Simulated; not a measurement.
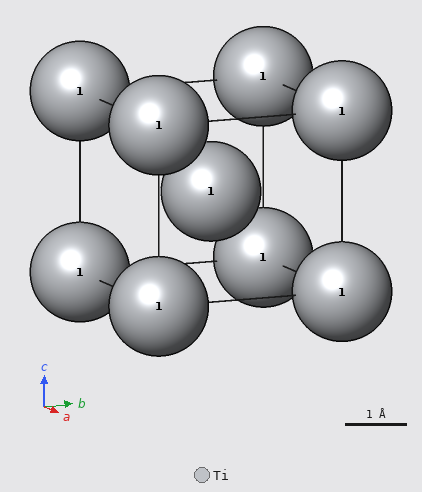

Figure 1. The structure as given in the input (spheres-only view of the cell 2 times as large as that of the calculation, set on its symmetry axes, seen slightly off an axis; atoms are numbered from 1 in the order of the input).

Single-point calculation, with input and output: Ti

Ti (I4/mmm, 1 atom in the cell), computed with DFT, PBEsol, plane waves, PAW, spin-polarised.

The structure derives from an entry of the Crystallography Open Database. Some settings of this run were made unusual or wrong on purpose. Figures and captions count atoms from 1; the log counts them from 0 in places.

### Output
```
Warning: where an SCF of this run starts from atoms to list the orders of its open shells, Ti (site 0, from 0) starts with 2.00 μB on its 3d shell, in the place of the 15.00 μB that the deck gives it: its open shells can hold no more by Hund's first rule. To start from spheres of the given moment, type scf.initial_density.shell_occupations: []
Engine: dft, x86_64-unknown-linux-gnu
Pseudopotentials: kind: paw
Pseudopotential: Ti, paw, valence charge 12, recommended cutoff 420 eV (normal), Ti.paw
Functional definition: PBEsol
  exchange = pbesol_x
  correlation = pbesol_c
Crystal: 1 atoms, lattice volume = 16.311 Å³
Basis set: ecut = 420 eV, 313 PW (Γ), exchange–correlation on 48×48×40 points (8 copies of the dense FFT grid, shifted against one another)
Bands: 18, of which v1, the nominal top of the filled ones, is band 6 counted from 1 (5 counted from 0)
Symmetry: 16 space group operations
Space group: I4/mmm (ITA 139), of the structure as read, at distance tolerance 2.5e-5 Å
Magnetic group: BNS 139.531 (UNI 1191), of the structure as read, at distance tolerance 2.5e-5 Å
k-points: 252 of 2662
Non-local potential: Ti, projectors of the file, l = 0: 3, l = 1: 2, l = 2: 3, l = 3: 1
PAW form: soft (Blöchl's): semilocal exchange-correlation on the pseudo side does not see the compensation charge
PAW frozen core: Ti, regenerated for the run's functional, and the local potential with it (the file was generated under x = pbe(κ = 0.804, μ = 0.2195149727645171), c = pbe(β = 0.06672455060314922))
PAW one-centre angular grid: Ti, 590 points (default); XC on 64 Gauss nodes
Initial density: superposition of atomic densities (chi_scale 0.1, normalization cell)
Starting moments: Σ|m| = 15 μB on 1 of 1 site
Initial wavefunctions: pseudopotential atomic-orbital guess
Functional: x = pbesol(κ = 0.804, μ = 0.12345679012345678), c = pbesol(β = 0.046)
SCF iter   1: F=—  HF=-2474.529217 eV  |F-HF|=—  |Δ(HF+E_count)|=         —  Δρ=1.26e-1 (↑1.26e-1 ↓6.56e-2)  dr2=8.75e-1  dr2_m=1.32e0  M=0.593 μB ∫|m|=0.593 μB  β_m=0.30  ethr=3.10e-3  ⟨swp⟩=5.0  Hψ=36928  notcnv=0
Mixer restart at iter 1: flushing history
preconditioner: auto → none  [metal: Δε(μ)=0.008 eV  Ē_g=17.115 eV  σ=0.100 eV  W_gap=0.05  n_scr=0 (ndim 8)  ℏωp=18.4 eV  f_vac=0.000  D(μ)=1.63/eV (n_scr^D=18)]
SCF iter   2: F=—  HF=-2473.855836 eV  |F-HF|=—  |Δ(HF+E_count)|=   6.73e-1  Δρ=7.26e-2 (↑7.26e-2 ↓5.67e-2)  dr2=8.78e-2  dr2_m=6.16e-1  M=0.585 μB ∫|m|=0.585 μB  β_m=0.49  ethr=3.10e-3  ⟨swp⟩=2.0  Hψ=17244  notcnv=0  defer=1845
SCF iter   3: F=—  HF=-2473.761044 eV  |F-HF|=—  |Δ(HF+E_count)|=   9.48e-2  Δρ=2.28e-2 (↑2.07e-2 ↓2.28e-2)  dr2=1.16e-3  dr2_m=7.05e-2  M=0.468 μB ∫|m|=0.468 μB  β_m=0.63  ethr=7.31e-4  ⟨swp⟩=2.0  Hψ=12360  notcnv=0  defer=1845
SCF iter   4: F=—  HF=-2473.797021 eV  |F-HF|=—  |Δ(HF+E_count)|=   3.60e-2  Δρ=5.19e-3 (↑5.18e-3 ↓5.19e-3)  dr2=7.94e-4  dr2_m=3.72e-3  M=0.291 μB ∫|m|=0.291 μB  β_m=0.82  ethr=9.63e-6  ⟨swp⟩=2.0  Hψ=16194  notcnv=0  defer=1845
SCF iter   5: F=—  HF=-2473.801074 eV  |F-HF|=—  |Δ(HF+E_count)|=   4.05e-3  Δρ=2.15e-3 (↑2.15e-3 ↓1.59e-3)  dr2=3.94e-4  dr2_m=4.52e-4  M=0.131 μB ∫|m|=0.131 μB  β_m=0.91  ethr=6.61e-6  ⟨swp⟩=2.5  Hψ=11948  notcnv=0  defer=1845
SCF iter   6: F=—  HF=-2473.802557 eV  |F-HF|=—  |Δ(HF+E_count)|=   1.48e-3  Δρ=1.76e-3 (↑1.76e-3 ↓1.26e-3)  dr2=9.66e-5  dr2_m=3.30e-4  M=0.077 μB ∫|m|=0.077 μB  β_m=0.95  ethr=3.28e-6  ⟨swp⟩=2.5  Hψ=11418  notcnv=0  defer=1845
SCF iter   7: F=—  HF=-2473.802893 eV  |F-HF|=—  |Δ(HF+E_count)|=   3.36e-4  Δρ=2.72e-4 (↑2.72e-4 ↓2.21e-4)  dr2=1.65e-6  dr2_m=8.78e-6  M=0.007 μB ∫|m|=0.007 μB  β_m=0.98  ethr=8.05e-7  ⟨swp⟩=2.0  Hψ=11683  notcnv=0  defer=1845
SCF iter   8: F=—  HF=-2473.802895 eV  |F-HF|=—  |Δ(HF+E_count)|=   2.41e-6  Δρ=5.38e-5 (↑5.38e-5 ↓2.34e-5)  dr2=7.27e-7  dr2_m=1.04e-7  M=0.001 μB ∫|m|=0.001 μB  β_m=0.99  ethr=1.38e-8  ⟨swp⟩=2.5  Hψ=11942  notcnv=0  defer=1845
SCF iter   9: F=—  HF=-2473.802895 eV  |F-HF|=—  |Δ(HF+E_count)|=   2.48e-7  Δρ=8.63e-6 (↑4.66e-6 ↓8.63e-6)  dr2=5.71e-9  dr2_m=5.82e-9  M=0.000 μB ∫|m|=0.000 μB  β_m=0.91  ethr=6.06e-9  ⟨swp⟩=2.3  Hψ=11655  notcnv=0  defer=1845
SCF iter  10: F=—  HF=-2473.802895 eV  |F-HF|=—  |Δ(HF+E_count)|=   1.30e-9  Δρ=6.01e-7 (↑3.46e-7 ↓6.01e-7)  dr2=3.39e-11  dr2_m=2.73e-11  M=-0.000 μB ∫|m|=0.000 μB  β_m=0.91  ethr=4.76e-11  ⟨swp⟩=2.4  Hψ=12052  notcnv=0  defer=1845
SCF iter  11: F=-2473.802895 eV  HF=-2473.802895 eV  |F-HF|=9.09e-13  |Δ(HF+E_count)|=  3.00e-11  Δρ=1.32e-7 (↑9.87e-8 ↓1.32e-7)  dr2=1.85e-12  dr2_m=1.42e-12  M=-0.000 μB ∫|m|=0.000 μB  ethr=1.00e-12  ⟨swp⟩=5.1  Hψ=34985  notcnv=0
SCF 1 converged in 11 iterations: F = -2473.802895 eV  dr2 = 1.85e-12
  greatest PAW one-centre occupation: 0.999 electrons in one spin orbital (limit 2), on the Ti atom at site 0 (counted from 0), in its partial waves of l = 0
```

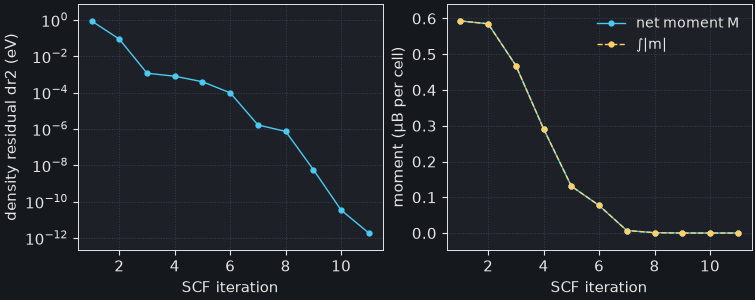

Figure 2. Convergence of the self-consistent field: density residual dr2 and magnetic moment against the SCF iteration. The residual falls at every step. The net moment goes from 0.6 to 0.0 μB per cell, and ∫|m| falls to zero.

```
WARN: the starting moments were not kept: the SCF closed with an absolute magnetisation of 4.9e-6 μB, where they sum to 15 μB in size (1 site). That is at most 0.1 of that sum. Measured as dr2_m measures the in/out step, that magnetisation stands 6.4e-12 eV from none, at or under the dr2_threshold of 1.0e-7 eV: it is no larger than a step whose dr2_m would equal this threshold. The system may hold no moment; this SCF shows only that its start led to no more than that. To try another start: raise the starting moments (crystal.atoms[].spin, magnetization.per_species, magnetization.initial_magnetization, or on a non-collinear deck that types none of these the spinor_matrix: blocks that start its atoms; where the total moment is fixed, keep their sum and leave initial_magnetization as it is; typed ones take the place of any that the run laid by itself, positive ones on a crystal's lanthanoids without a Hubbard term where scf.initial_density.shell_occupations: [] is typed) or, if the notice of its spin-set hold's release reads "site moments contracting" or "site moments show no strong build", lengthen the hold (scf.mixing.spin_hold: { on: { confirm: 4 } }). Each may lead to a state that holds a moment. A second SCF, from the converged charge density, with the starting moments and any scf.initial_density.shell_occupations laid on it anew, would have followed, and was not run: the deck does not ask for one (magnetization.retry_lost_moments is false, the default). To let it run, set magnetization.retry_lost_moments: true and run the deck again, where that key's refused combinations let it; where memory then withholds it, that run's warning says so.
SCF converged after 11 iterations
Magnetization: -0.0000 μB (6.0000 up, 6.0000 down)
Absolute magnetization: 0.0000 μB (∫|ρ↑−ρ↓|, with the PAW one-centre terms)
Spin contamination: 0.0000 ħ² per cell (⟨S²⟩ above its minimum at these occupations)
Per-site moments (μB) at R_I (Å): [(-3.3128662857953657e-6, 1.1430130169455286)]
Free energy (F): -2473.802895 eV
Harris-Foulkes:  -2473.802895 eV  (|F-HF|=9.09e-13)
Internal energy: -2473.792030 eV  (E = F + TS)
E sigma→0 (E₀):  -2473.797463 eV
Entropy (-TS):   -0.010866 eV (-10.866 meV/atom)
Fermi energy:    14.023408 eV
--- Per-component energies (eV) ---
  E_band       = -144.156203
  E_kinetic    = 274.045401
  E_local      = -779.515896  (includes V_loc(G=0)·N_el)
  E_nonlocal   = 9.821437
  E_hartree    = 322.362401
  E_xc         = -97.118895
  E_vxc        = -122.068236  (∫ρ·V_xc dr)
  E_paw        = -1022.886866  (= ΣΔE_a)
  E_vpaw       = -171.163867  (= ΣTr[D̂ρ^β])
  E_aug_tail   = 0.000122  (compensation charges beyond the density's cutoff)
  E_ewald      = -1180.639118
  E_core_change = 0.139384  (= ΣΔE_core)
  E_smearing   = -0.010866  (= −TS)
  E_closure    = 0.000000  (closes the sum)
  Σ components = -2473.802895   (vs F -2473.802895, Δ=0.00e0)
--- Forces (eV/Å), atoms counted from 1 ---
  atom   1  Ti     0.00000000     0.00000000     0.00000000
  max |Σ_I F_I| component: 2.47e-32 eV/Å
--- Stress (GPa, compression-positive) ---
        2.605384       0.000000      -0.000000
        0.000000       2.605384       0.000000
       -0.000000       0.000000       0.006539
  P = ⅓ Tr σ = 1.7391 GPa (17.391 kbar)
--- Band table (eV; the first three rows and the last of 504) ---
  k-point 0 ↑: bands = ["-42.1429", "-18.0280", "-18.0274", "-18.0274", "7.9468", "14.6402", "15.2839", "15.2839", "16.5255", "17.2879", "31.3923", "31.3923", "32.9665", "38.1559", "38.4371", "40.7324", "41.4109", "41.4109"]
  k-point 1 ↑: bands = ["-42.1350", "-18.0593", "-18.0380", "-18.0380", "8.1141", "14.7068", "15.2325", "15.2325", "16.6192", "17.1502", "31.6072", "31.6072", "32.3951", "37.4791", "39.4376", "40.1858", "40.1858", "40.7088"]
  k-point 2 ↑: bands = ["-42.1126", "-18.1449", "-18.0695", "-18.0695", "8.5985", "14.9028", "15.1070", "15.1070", "16.7515", "16.8877", "31.3560", "32.1307", "32.1307", "35.8279", "38.6706", "38.6706", "40.6494", "41.7468"]
  k-point 251 ↓: bands = ["-41.9760", "-18.8649", "-18.2566", "-18.0184", "11.4536", "14.1063", "14.7879", "16.3841", "17.3444", "18.5705", "23.1123", "28.5554", "32.2147", "36.0195", "37.3964", "38.5207", "43.9048", "44.9623"]
```

The run was set up as follows.

### The input
```yaml
crystal:
  lattice:
    - [3.2805195245, 0.0, -1.0e-10]
    - [0.0, 3.2805195245, 1.0e-10]
    - [1.6402597623, -1.6402597623, 1.5156542793]
  atoms:
    - { symbol: Ti, position: [0.0, 0.0, 0.0] }
basis:
  ecutwfc: 420
kpoints:
  mp_grid: { grid: [11, 11, 22] }
hamiltonian:
  xc: pbesol
scf:
  occupations: { method: gaussian, width: 0.1 }
  max_iter: 80
output:
  forces: true
  eigenvalues: true
  stress: true
magnetization:
  spin_polarized: true
  initial_magnetization: 15
```

Launched with:
```bash
dft run input.yaml --threads 2 --pin off --max-ram 5120MiB --backend cpu --events-out ev --progress --plain --runs-dir out
```

### What the run reported

- outcome: converged
- space group (tolerance 0.01 Å): I4/mmm (139)
- electrons treated: 12
- free energy: −2473.8029 eV
- Fermi energy: 14.023 eV
- gap on the k-point mesh: none (metallic)
- net moment of the cell: 0.00 μB
- integrated absolute moment: 0.00 μB
- pressure: 1.74 GPa
- largest force (length of the vector): under 0.001 eV/Å
- hardware: 2 threads of Intel Xeon (Granite Rapids), 32 GiB of memory available, shared host
- wall time: 3 s (CPU time 5.5 s)
- peak memory: 0.45 GiB

### Notes

A setting was made wrong on purpose: a spin that needn't suit the system (`magnetization`). It hardly changed the energy here: the run converged to that of the sound run within 1 meV per atom. Warnings of the run: starting moments were lost or changed.
